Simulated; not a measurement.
# ZnCdSe₂: what the fields show

```cif
data_structure
_symmetry_space_group_name_H-M 'P 1'
_symmetry_Int_Tables_number 1
_cell_length_a 4.1505
_cell_length_b 4.1505
_cell_length_c 5.9620
_cell_angle_alpha 90.000
_cell_angle_beta 90.000
_cell_angle_gamma 90.000
_cell_volume 102.70
loop_
_atom_site_label
_atom_site_type_symbol
_atom_site_fract_x
_atom_site_fract_y
_atom_site_fract_z
_atom_site_occupancy
Cd1 Cd 0.00000 0.00000 0.00000 1
Se1 Se 0.50000 0.00000 0.27392 1
Se2 Se 0.00000 0.50000 0.72608 1
Zn1 Zn 0.50000 0.50000 0.50000 1
```

Space group P-4m2; a cell that goes back to a database of computed crystals (as listed there, or changed since), not necessarily the ambient phase; computed pressure about 3 GPa in this cell.

Theory: Kohn-Sham DFT of a periodic cell, revPBE, built-in PAW.

In a PAW calculation such maps are meaningful between the atoms, not at the nuclei.

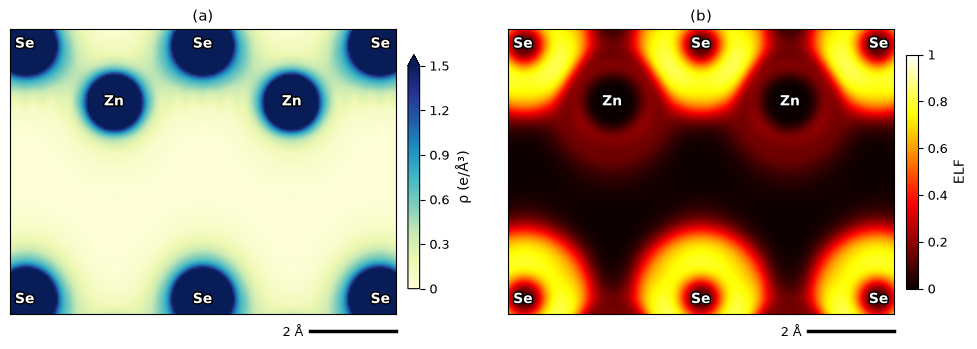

Figure 1. (a) valence electron density; (b) electron localisation function on the (010) plane of the conventional cell.

Question: Interpret the plot.

Answer: The plane passes through Se and Zn nuclei.
Zn–Se (2.47 Å): ρ at the midpoint is about 0.45 e/Å³; the ELF is about 0.60 at the midpoint.
Between the atoms the lowest density in this plane is 0.004 e/Å³.

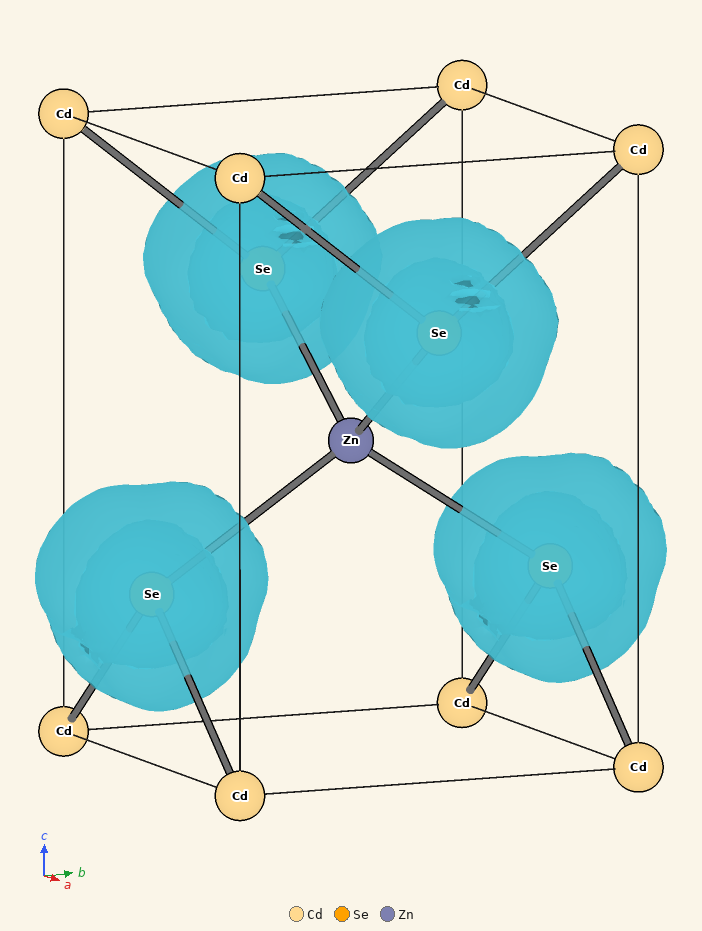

Figure 2. Isosurface of the electron localisation function at 0.75 (cyan), seen slightly off an axis. Only the valence region is drawn (cores and ρ < 0.01 e/Å³ removed). Sticks mark near contacts.

Question: Identify the bonds, lone pairs and shells in this picture.

Answer: The surface consists of two regions wrapped around Se (the valence shell of each), counted in one cell of 4 atoms. Regions shared between cells count once. Profiles from the grid: Cd–Se (2.64 Å): the ELF is about 0.40 at the midpoint.

Question: Does the calculation make it a metal, or give it a gap?

Answer: It is gapped, with a Kohn–Sham gap of 0.91 eV at the computed k-points (the band edges may lie off the mesh, which would make the gap smaller).

Cost: the revPBE band structure behind this (4 atoms in its input) needed 23 s of wall time on 2 threads of Intel Xeon Platinum 8259CL (Skylake/Cascade Lake), with a peak memory of 0.61 GiB. Launch command: `dft run input.yaml --threads 2 --pin off --max-ram 5632MiB --backend cpu --events-out ev --progress --plain --runs-dir out`. The host was shared with other jobs. The program was a development build.
